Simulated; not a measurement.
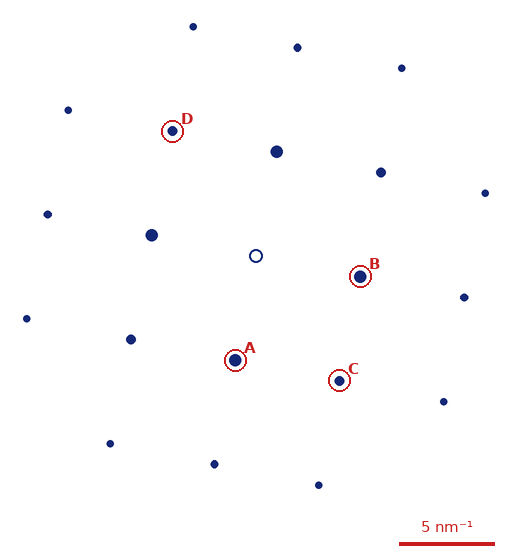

Kinematic zone-axis pattern, calculated for 100 keV electrons with B = 0.3 Å². The zone axis points towards the electron source and the pattern is seen from the source side.

The sample is Ni, space group Fm-3m (No. 225), a = 3.57 Å. Structure: the input geometry of an electronic-structure calculation (not necessarily at equilibrium).

```
Ni
1.0
     3.57100    0.00000    0.00000
     0.00000    3.57100    0.00000
     0.00000    0.00000    3.57100
Ni
4
Direct
  0.00000 0.00000 0.00000
  0.00000 0.50000 0.50000
  0.50000 0.00000 0.50000
  0.50000 0.50000 0.00000
```

Spot A is indexed -2 0 0 and spot B 0 -2 0.

Question: Give hkl for C, D.

Answer: C = A + B = -2 -2 0 (d = 1.263 Å). D = −A − B = 2 2 0 (d = 1.263 Å).

Question: Which zone axis is this?

Answer: The cross product of A and B is parallel to [001]; every spot obeys hu + kv + lw = 0.

Question: What are the spacings of A and B and the angle between them?

Answer: d(A) = 1.786 Å, d(B) = 1.786 Å, and the angle is 90.0°.

The calculation behind this (2 atoms in its input) took 6.5 s (wall time) on 2 threads of Intel Xeon 6975P-C (Granite Rapids). The host was shared, so the time is rough. The program was a development build.
